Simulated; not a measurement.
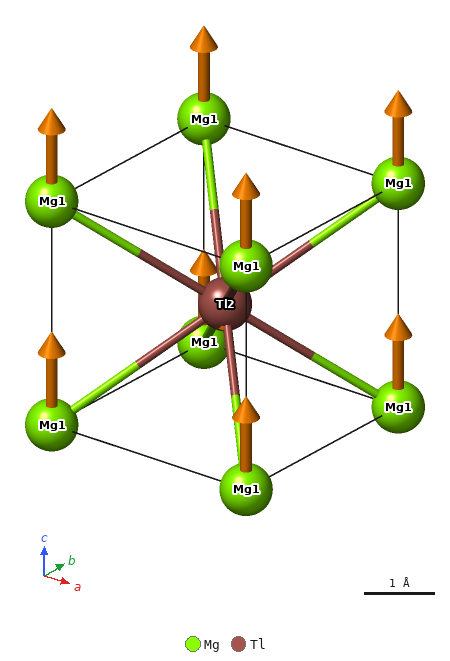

One vibrational mode of a crystal of MgTl at the zone centre. Displacements are drawn as orange arrows; their common scale and sign are arbitrary. The picture is a ball-and-stick view of the cell of the calculation, seen from a free direction.

The calculation used DFT LDA, scalar-relativistic, plane waves, PAW. Settings: plane-wave cutoff 420 eV; k-point mesh 12 × 12 × 12; occupations fermi dirac; smearing width 0.15 eV; no spin polarisation.

The frequencies depend somewhat on the k-mesh and the smearing.

Q: Give the symmetry, activity and frequency of this mode.

A: This is the T₁u mode (triply degenerate; one member of the set is drawn) at 4.55 THz, the only optical level, infrared-active by symmetry. The Mg sublattice moves against the Tl sublattice, along c; the kinetic energy is shared as Mg 89 %, Tl 11 %. The crystal is a metal, so free carriers screen the infrared response.

Timing: a run of the LDA phonon calculation behind this took 30 s of wall time on one thread of Arm Neoverse V1, with a peak memory of 0.62 GiB. The host was shared with other jobs. The program was a development build.
